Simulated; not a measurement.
# Run report: C₈H, geometry relaxation (part 2 of 2)

The same run, continued: C₈H (slab, 9 atoms in the cell); DFT PBE+D3(BJ), scalar-relativistic, plane waves, PAW, no spin polarisation; cutoff 420 eV, 12×12×1 k-mesh, Gaussian smearing of 0.1 eV. The structure derives from a Materials Project entry. The input holds or restrains some coordinates. It belongs to a series of runs on one base structure; here: H put at a hollow C-C site.

Geometry of the input (Å; fractional positions):
```
2.4655  0.0000  0.0000
-1.2328  2.1341  0.0000
0.0000  0.0000  29.1985
C  0.0833  0.1666  0.2911
C  0.4167  0.8334  0.2911
C  0.5833  0.1666  0.4075
C  0.9167  0.8334  0.4075
C  0.0833  0.1666  0.5240
C  0.4167  0.8334  0.5240
C  0.5833  0.1666  0.6404
C  0.9167  0.8334  0.6404
H  0.2500  0.5000  0.6075
```

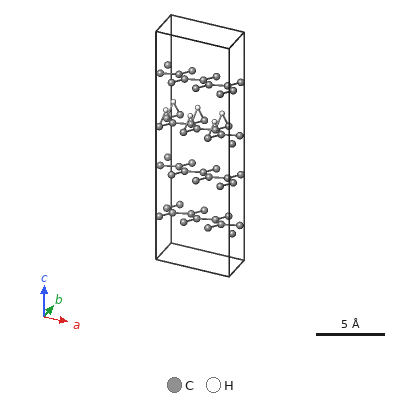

*The geometry at step 8 of the log (ball-and-stick view of the 3 × 2 repeat of the cell, with the vacuum cut short, seen slightly off an axis).*

```
WARN: The output density's exchange-correlation potential varies sharply where the density is thin. Do not read a vacuum level from v_tot or v_xc, or from such a field of the output density. On a cell that repeats whose density bears no net charge and no dipole along the vacuum's axis use v_es (v_loc + v_h of the components); under efield.dipole_correction with no amplitude use v_es + v_field, which holds any external_charges[].barrier, or the levels of the report's work_function block, which leave it out; under a non-zero efield.amplitude the vacuum is tilted and has no level; on a cell that repeats and bears such a dipole with no correction it is tilted too, and efield.dipole_correction with no amplitude gives each side of its ramp a level where efield: is served; in a cell that repeats whose density bears a net charge (total_charge, or a fill off its count) it is curved and has none; of a slab under crystal.periodic whose density bears no net charge use v_es, which has a level on each side, short of where the two are joined; of another it falls or rises all the way out and has none; of a slab beside external_charges read slab_vacuum_level instead, which it has where they leave it neutral. The grid or the basis barely resolves most such structure, and the values can differ between equally converged runs; as a rule a tighter scf.convergence.dr2_threshold does not remove it. Where the density itself ripples (under the LDA too) a higher basis.ecutwfc lessens it. The files hold the spikes' plane waves up to the density's cutoff. Files: v_tot_of_output_density and the like, and their columns of v_z.tsv (output.write_potential); v_xc_of_output_density and the like, and their columns of v_comp_z.tsv (output.write_potential_components). Measured: with its Gaussian average of σ = 0.25 Å subtracted twice, the exchange-correlation potential is over 0.1 eV at 8 of the grid points where the equally averaged density (valence and model cores) is under 1e-3 e/Å³, and 0.155 eV at the most among them, at an averaged density of 1.6e-7 e/Å³. The input density's (outcome.potential() and, of a run that writes arrays, v_tot and v_xc) is over 0.1 eV, so measured, at 40 points of its own thin density, 0.133 eV at the most. See output.write_potential in the manual, Limitations
SCF converged after 6 iterations
Free energy (F): -2022.150675 eV
Harris-Foulkes:  -2022.150675 eV  (|F-HF|=3.00e-8)
Internal energy: -2022.144834 eV  (E = F + TS)
E sigma→0 (E₀):  -2022.147755 eV
Entropy (-TS):   -0.005841 eV (-0.649 meV/atom)
Fermi energy:    1.737865 eV
Dipole field:    D = 0.033776 V/Å  (p = 0.028677 e·Å, saw-weighted, corrected)
Work function:   Φ+ = 3.2024 eV   Φ− = 4.1887 eV
Levels:          The Fermi level and band energies are counted from a zero that moves with the ramp; work functions are not
--- Per-component energies (eV) ---
  E_band       = -272.014539
  E_kinetic    = 748.306691
  E_local      = -29743.638901  (includes V_loc(G=0)·N_el)
  E_nonlocal   = 220.075085
  E_hartree    = 14524.237868
  E_xc         = -394.880988
  E_vxc        = -489.692208  (∫ρ·V_xc dr)
  E_paw        = -795.642841  (= ΣΔE_a)
  E_vpaw       = -55.543993  (= ΣTr[D̂ρ^β])
  E_aug_tail   = -0.001054  (compensation charges beyond the density's cutoff)
  E_efield     = 0.000484  (sawtooth field / dipole correction)
  E_vefield    = -0.003376  (∫n·V_field dr)
  E_ewald      = 13420.561700
  E_disp       = -1.162878  (pairwise vdW)
  E_smearing   = -0.005841  (= −TS)
  E_closure    = -0.000000  (closes the sum)
  Σ components = -2022.150675   (vs F -2022.150675, Δ=0.00e0)
--- Forces (eV/Å), atoms counted from 1 ---
  atom   1  C      0.00000000     0.09602470     0.00203130
  atom   2  C      0.00000000    -0.09602470     0.00203130
  atom   3  C      0.00000000     0.06834013    -0.00266714
  atom   4  C      0.00000000    -0.06834013    -0.00266714
  atom   5  C      0.00000000    -0.00047303     0.00004075
  atom   6  C      0.00000000     0.00047303     0.00004075
  atom   7  C      0.00000000    -0.00048600     0.00026981
  atom   8  C      0.00000000     0.00048600     0.00026981
  atom   9  H      0.00000000     0.00000000     0.00052873
  max |Σ_I F_I| component: 1.22e-4 eV/Å
--- Band table (eV; the first three rows and the last of 43) ---
  k-point 0: bands = ["-20.5101", "-18.9422", "-18.1516", "-17.8548", "-10.1417", "-7.0228", "-6.5245", "-5.6160", "-3.4678", "-3.2668", "-2.4350", "-2.3786", "-1.6359", "-1.6256", "-1.3841", "-1.3726", "2.6146", "4.5855", "5.2163", "5.5254", "6.3746", "7.1833", "7.4593", "7.5674", "8.3687", "8.7883"]
  k-point 1: bands = ["-20.3415", "-18.7778", "-17.9870", "-17.6910", "-9.9615", "-6.8293", "-6.3300", "-5.4255", "-3.9402", "-3.7924", "-3.0861", "-2.7227", "-2.2787", "-2.0248", "-1.9760", "-1.7238", "2.7382", "4.7933", "5.4380", "5.7465", "6.5959", "7.3802", "7.6366", "7.7934", "8.9008", "9.0512"]
  k-point 2: bands = ["-19.8372", "-18.2863", "-17.4952", "-17.2012", "-9.4576", "-6.2866", "-5.8235", "-5.4853", "-4.8327", "-4.7252", "-4.5594", "-3.9212", "-3.6648", "-3.5267", "-2.7722", "-2.5192", "3.0251", "5.3974", "6.1009", "6.3964", "7.2517", "7.5568", "7.9385", "8.2865", "8.3464", "8.9804"]
  k-point 42: bands = ["-16.3150", "-14.6505", "-13.8591", "-13.5796", "-10.7753", "-10.0387", "-9.9103", "-9.1395", "-8.8743", "-8.3792", "-7.5661", "-7.3025", "-5.1589", "-2.1904", "-1.5738", "-0.8781", "1.9573", "3.4610", "4.0614", "4.6490", "6.2617", "9.1567", "10.5889", "11.0263", "11.5765", "11.5827"]
--- Relaxed structure (14 steps of the walk, 14 accepted, 0 SCFs on fresh bases) ---
  F+E_penalty+E_count = -2022.15067545 eV   max|allowed force component| = 5.287e-4 eV/Å
  atoms:
    - { symbol: C, position: [0.08331017934999999, 0.16662035869999997, 0.29111067469999996] }
    - { symbol: C, position: [0.41668982064999993, 0.8333796412999999, 0.29111067469999996] }
    - { symbol: C, position: [0.58331017935, 0.16662035869999997, 0.40753895739999996] }
    - { symbol: C, position: [0.9166898206499999, 0.8333796412999999, 0.40753895739999996] }
    - { symbol: C, position: [0.07984168661333375, 0.1596833732266675, 0.5203122065463949] }
    - { symbol: C, position: [0.42015831338666615, 0.8403166267733323, 0.5203122065463949] }
    - { symbol: C, position: [0.5835787568217395, 0.167157513643479, 0.633084671262023] }
    - { symbol: C, position: [0.9164212431782603, 0.8328424863565207, 0.633084671262023] }
    - { symbol: H, position: [0.24999999999999997, 0.49999999999999994, 0.5578392207631844] }
```

Trajectory as extended XYZ (Å, eV, eV/Å), 14 frames, from step=1 to step=14
```
9
Lattice="2.4655 0.0000 0.0000 -1.2328 2.1341 0.0000 0.0000 0.0000 29.1985" Properties=species:S:1:pos:R:3:forces:R:3 step=1 energy=-2020.86564
C     0.0000    0.3556    8.5000    0.0000   0.0162   0.0016
C     0.0000    1.7786    8.5000    0.0000  -0.0162   0.0016
C     1.2328    0.3556   11.8995    0.0000   0.0598   0.0024
C     1.2328    1.7786   11.8995    0.0000  -0.0598   0.0024
C     0.0000    0.3556   15.2990    0.0000   0.0436   0.0859
C     0.0000    1.7786   15.2990    0.0000  -0.0436   0.0859
C     1.2328    0.3556   18.6985    0.0000  -0.1300   1.0560
C     1.2328    1.7786   18.6985    0.0000   0.1300   1.0560
H     0.0000    1.0671   17.7385    0.0000   0.0000  -2.2942
9
Lattice="2.4655 0.0000 0.0000 -1.2328 2.1341 0.0000 0.0000 0.0000 29.1985" Properties=species:S:1:pos:R:3:forces:R:3 step=2 energy=-2021.19902
C     0.0000    0.3556    8.5000    0.0000   0.0215   0.0004
C     0.0000    1.7786    8.5000    0.0000  -0.0215   0.0004
C     1.2328    0.3556   11.8995    0.0000   0.0621   0.0131
C     1.2328    1.7786   11.8995    0.0000  -0.0621   0.0131
C     0.0000    0.3558   15.3771    0.0000  -0.0273   0.1096
C     0.0000    1.7784   15.3771    0.0000   0.0273   0.1096
C     1.2328    0.3551   18.7124    0.0000  -0.1884   0.3656
C     1.2328    1.7791   18.7124    0.0000   0.1884   0.3656
H     0.0000    1.0671   17.5446    0.0000   0.0000  -0.9824
9
Lattice="2.4655 0.0000 0.0000 -1.2328 2.1341 0.0000 0.0000 0.0000 29.1985" Properties=species:S:1:pos:R:3:forces:R:3 step=3 energy=-2021.38775
C     0.0000    0.3556    8.5000    0.0000   0.0268   0.0026
C     0.0000    1.7786    8.5000    0.0000  -0.0268   0.0026
C     1.2328    0.3556   11.8995    0.0000   0.0601   0.0240
C     1.2328    1.7786   11.8995    0.0000  -0.0601   0.0240
C     0.0000    0.3556   15.4813    0.0000  -0.1637   0.1629
C     0.0000    1.7786   15.4813    0.0000   0.1637   0.1629
C     1.2328    0.3537   18.6833    0.0000  -0.3739   0.2899
C     1.2328    1.7804   18.6833    0.0000   0.3739   0.2899
H     0.0000    1.0671   17.3506    0.0000   0.0000  -0.9586
9
Lattice="2.4655 0.0000 0.0000 -1.2328 2.1341 0.0000 0.0000 0.0000 29.1985" Properties=species:S:1:pos:R:3:forces:R:3 step=4 energy=-2021.61613
C     0.0000    0.3556    8.5000    0.0000   0.0461   0.0047
C     0.0000    1.7786    8.5000    0.0000  -0.0461   0.0047
C     1.2328    0.3556   11.8995    0.0000   0.0611   0.0304
C     1.2328    1.7786   11.8995    0.0000  -0.0611   0.0304
C     0.0000    0.3545   15.5409    0.0000  -0.3376   0.2611
C     0.0000    1.7797   15.5409    0.0000   0.3376   0.2611
C     1.2328    0.3512   18.6813    0.0000  -0.1681   0.2480
C     1.2328    1.7829   18.6813    0.0000   0.1681   0.2480
H     0.0000    1.0671   17.1560    0.0000   0.0000  -1.0810
9
Lattice="2.4655 0.0000 0.0000 -1.2328 2.1341 0.0000 0.0000 0.0000 29.1985" Properties=species:S:1:pos:R:3:forces:R:3 step=5 energy=-2021.83971
C     0.0000    0.3556    8.5000    0.0000   0.0439   0.0031
C     0.0000    1.7786    8.5000    0.0000  -0.0439   0.0031
C     1.2328    0.3556   11.8995    0.0000   0.0635   0.0222
C     1.2328    1.7786   11.8995    0.0000  -0.0635   0.0222
C     0.0000    0.3524   15.4957    0.0000  -0.4582   0.2091
C     0.0000    1.7818   15.4957    0.0000   0.4582   0.2091
C     1.2328    0.3499   18.7589    0.0000   0.2806   0.2324
C     1.2328    1.7842   18.7589    0.0000  -0.2806   0.2324
H     0.0000    1.0671   16.9590    0.0000   0.0000  -0.9331
9
Lattice="2.4655 0.0000 0.0000 -1.2328 2.1341 0.0000 0.0000 0.0000 29.1985" Properties=species:S:1:pos:R:3:forces:R:3 step=6 energy=-2022.00264
C     0.0000    0.3556    8.5000    0.0000   0.0775  -0.0008
C     0.0000    1.7786    8.5000    0.0000  -0.0775  -0.0008
C     1.2328    0.3556   11.8995    0.0000   0.0681   0.0273
C     1.2328    1.7786   11.8995    0.0000  -0.0681   0.0273
C     0.0000    0.3479   15.4905    0.0000  -0.3463   0.2902
C     0.0000    1.7863   15.4905    0.0000   0.3463   0.2902
C     1.2328    0.3512   18.8485    0.0000   0.4210   0.0665
C     1.2328    1.7829   18.8485    0.0000  -0.4210   0.0665
H     0.0000    1.0671   16.7645    0.0000   0.0000  -0.7621
9
Lattice="2.4655 0.0000 0.0000 -1.2328 2.1341 0.0000 0.0000 0.0000 29.1985" Properties=species:S:1:pos:R:3:forces:R:3 step=7 energy=-2022.06010
C     0.0000    0.3556    8.5000    0.0000   0.0742   0.0040
C     0.0000    1.7786    8.5000    0.0000  -0.0742   0.0040
C     1.2328    0.3556   11.8995    0.0000   0.0650   0.0308
C     1.2328    1.7786   11.8995    0.0000  -0.0650   0.0308
C     0.0000    0.3413   15.5696    0.0000  -0.5240  -0.8720
C     0.0000    1.7929   15.5696    0.0000   0.5240  -0.8720
C     1.2328    0.3546   18.8472    0.0000   0.1837   0.0124
C     1.2328    1.7795   18.8472    0.0000  -0.1837   0.0124
H     0.0000    1.0671   16.5695    0.0000   0.0000   1.6555
9
Lattice="2.4655 0.0000 0.0000 -1.2328 2.1341 0.0000 0.0000 0.0000 29.1985" Properties=species:S:1:pos:R:3:forces:R:3 step=8 energy=-2022.11428
C     0.0000    0.3556    8.5000    0.0000   0.0989   0.0026
C     0.0000    1.7786    8.5000    0.0000  -0.0989   0.0026
C     1.2328    0.3556   11.8995    0.0000   0.0611   0.0238
C     1.2328    1.7786   11.8995    0.0000  -0.0611   0.0238
C     0.0000    0.3422   15.3768    0.0000  -0.1678   0.2590
C     0.0000    1.7919   15.3768    0.0000   0.1678   0.2590
C     1.2328    0.3544   18.9600    0.0000   0.1546  -0.0658
C     1.2328    1.7798   18.9600    0.0000  -0.1546  -0.0658
H     0.0000    1.0671   16.5018    0.0000   0.0000  -0.4345
9
Lattice="2.4655 0.0000 0.0000 -1.2328 2.1341 0.0000 0.0000 0.0000 29.1985" Properties=species:S:1:pos:R:3:forces:R:3 step=9 energy=-2022.14183
C     0.0000    0.3556    8.5000    0.0000   0.0907   0.0007
C     0.0000    1.7786    8.5000    0.0000  -0.0907   0.0007
C     1.2328    0.3556   11.8995    0.0000   0.0648   0.0256
C     1.2328    1.7786   11.8995    0.0000  -0.0648   0.0256
C     0.0000    0.3408   15.4399    0.0000  -0.0129   0.0245
C     0.0000    1.7934   15.4399    0.0000   0.0129   0.0245
C     1.2328    0.3553   18.7651    0.0000   0.1247  -0.0143
C     1.2328    1.7788   18.7651    0.0000  -0.1247  -0.0143
H     0.0000    1.0671   16.5405    0.0000   0.0000  -0.0745
9
Lattice="2.4655 0.0000 0.0000 -1.2328 2.1341 0.0000 0.0000 0.0000 29.1985" Properties=species:S:1:pos:R:3:forces:R:3 step=10 energy=-2022.14578
C     0.0000    0.3556    8.5000    0.0000   0.0909   0.0018
C     0.0000    1.7786    8.5000    0.0000  -0.0909   0.0018
C     1.2328    0.3556   11.8995    0.0000   0.0657   0.0214
C     1.2328    1.7786   11.8995    0.0000  -0.0657   0.0214
C     0.0000    0.3404   15.3784    0.0000   0.0237  -0.0351
C     0.0000    1.7937   15.3784    0.0000  -0.0237  -0.0351
C     1.2328    0.3561   18.6668    0.0000   0.0610   0.0008
C     1.2328    1.7781   18.6668    0.0000  -0.0610   0.0008
H     0.0000    1.0671   16.4724    0.0000   0.0000   0.0222
9
Lattice="2.4655 0.0000 0.0000 -1.2328 2.1341 0.0000 0.0000 0.0000 29.1985" Properties=species:S:1:pos:R:3:forces:R:3 step=11 energy=-2022.15001
C     0.0000    0.3556    8.5000    0.0000   0.0953   0.0021
C     0.0000    1.7786    8.5000    0.0000  -0.0953   0.0021
C     1.2328    0.3556   11.8995    0.0000   0.0685  -0.0030
C     1.2328    1.7786   11.8995    0.0000  -0.0685  -0.0030
C     0.0000    0.3401   15.1900    0.0000   0.0489  -0.0495
C     0.0000    1.7941   15.1900    0.0000  -0.0489  -0.0495
C     1.2328    0.3573   18.5018    0.0000  -0.0575  -0.0061
C     1.2328    1.7768   18.5018    0.0000   0.0575  -0.0061
H     0.0000    1.0671   16.2772    0.0000   0.0000   0.1131
9
Lattice="2.4655 0.0000 0.0000 -1.2328 2.1341 0.0000 0.0000 0.0000 29.1985" Properties=species:S:1:pos:R:3:forces:R:3 step=12 energy=-2022.15049
C     0.0000    0.3556    8.5000    0.0000   0.0955   0.0021
C     0.0000    1.7786    8.5000    0.0000  -0.0955   0.0021
C     1.2328    0.3556   11.8995    0.0000   0.0688  -0.0031
C     1.2328    1.7786   11.8995    0.0000  -0.0688  -0.0031
C     0.0000    0.3405   15.1909    0.0000   0.0463   0.0052
C     0.0000    1.7937   15.1909    0.0000  -0.0463   0.0052
C     1.2328    0.3571   18.4661    0.0000  -0.0332   0.0075
C     1.2328    1.7770   18.4661    0.0000   0.0332   0.0075
H     0.0000    1.0671   16.2885    0.0000   0.0000  -0.0235
9
Lattice="2.4655 0.0000 0.0000 -1.2328 2.1341 0.0000 0.0000 0.0000 29.1985" Properties=species:S:1:pos:R:3:forces:R:3 step=13 energy=-2022.15064
C     0.0000    0.3556    8.5000    0.0000   0.0964   0.0021
C     0.0000    1.7786    8.5000    0.0000  -0.0964   0.0021
C     1.2328    0.3556   11.8995    0.0000   0.0683  -0.0033
C     1.2328    1.7786   11.8995    0.0000  -0.0683  -0.0033
C     0.0000    0.3412   15.1887    0.0000  -0.0482   0.0005
C     0.0000    1.7930   15.1887    0.0000   0.0482   0.0005
C     1.2328    0.3564   18.4828    0.0000   0.0273  -0.0003
C     1.2328    1.7777   18.4828    0.0000  -0.0273  -0.0003
H     0.0000    1.0671   16.2845    0.0000   0.0000   0.0020
9
Lattice="2.4655 0.0000 0.0000 -1.2328 2.1341 0.0000 0.0000 0.0000 29.1985" Properties=species:S:1:pos:R:3:forces:R:3 step=14 energy=-2022.15068
C     0.0000    0.3556    8.5000    0.0000   0.0960   0.0020
C     0.0000    1.7786    8.5000    0.0000  -0.0960   0.0020
C     1.2328    0.3556   11.8995    0.0000   0.0683  -0.0027
C     1.2328    1.7786   11.8995    0.0000  -0.0683  -0.0027
C     0.0000    0.3408   15.1923    0.0000  -0.0005   0.0000
C     0.0000    1.7934   15.1923    0.0000   0.0005   0.0000
C     1.2328    0.3567   18.4851    0.0000  -0.0005   0.0003
C     1.2328    1.7774   18.4851    0.0000   0.0005   0.0003
H     0.0000    1.0671   16.2881    0.0000   0.0000   0.0005
```

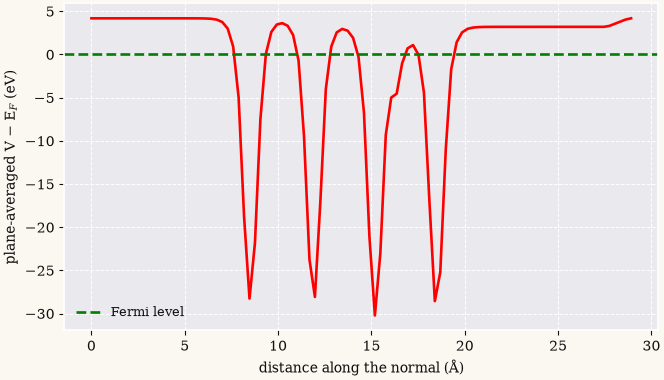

*Plane average of the electrostatic potential energy of an electron across the cell, from the Fermi level.*

The vacuum level lies 3.20 eV above the Fermi level on the upper side and 4.19 eV on the lower.

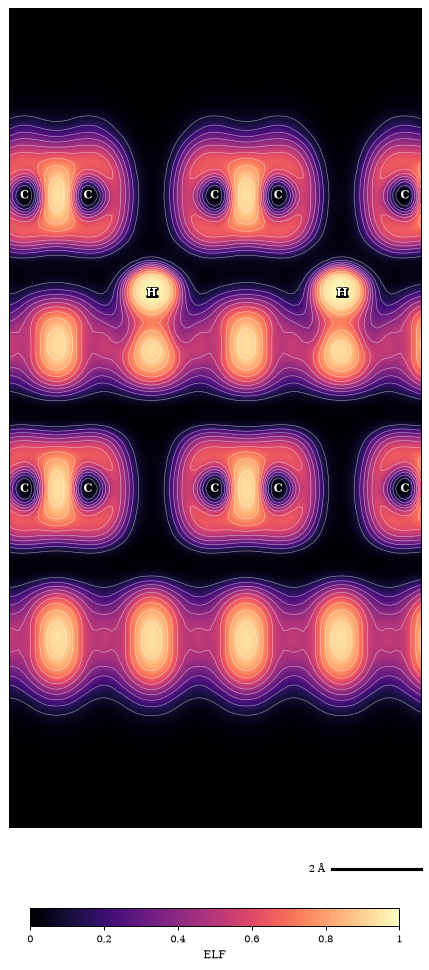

*Electron localisation function on the (110) plane of the calculation cell, a cut from vacuum to vacuum.*

Atoms in the plane: C and H. C–C (1.42 Å): the ELF peaks at about 0.95 between the atoms, as expected for localised, shared-pair bonding. C–C (1.42 Å): the ELF peaks at about 0.95 between the atoms (a covalent bond). In a PAW calculation such maps are meaningful between the atoms, not at the nuclei.

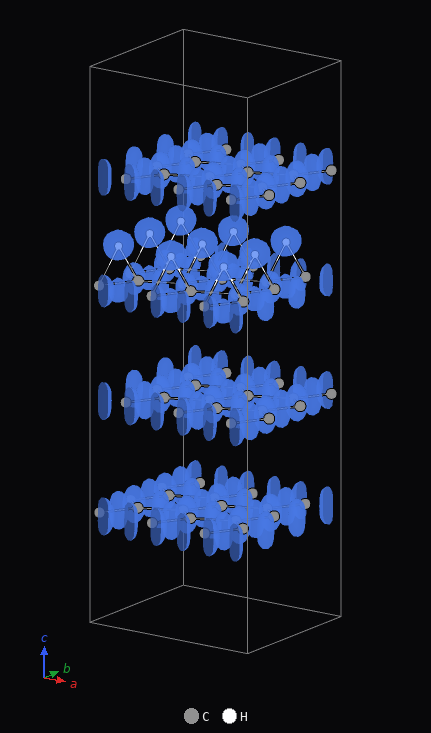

*Isosurface of the electron localisation function at 0.85 (blue), seen slightly off an axis. Only the valence region is drawn (cores and ρ < 0.01 e/Å³ removed). Sticks mark near contacts.*

Values along some short contacts: C–H (1.31 Å): the ELF climbs to about 1 towards the hydrogen, as it does in any bond to H. C–C (1.41 Å): the ELF peaks at about 0.95 between the atoms, which marks localised, shared-pair bonding.

Run time: the PBE+D3(BJ) relaxation behind this (9 atoms in its input) took 5.4 min of wall time on 2 threads of Intel Xeon at 2.5 GHz (Skylake/Cascade Lake), with a peak memory of 0.51 GiB. Command: `dft run input.yaml --threads 2 --pin off --max-ram 5120MiB --backend cpu --events-out ev --progress --plain --runs-dir out`. The host was shared, and the program was a development build.
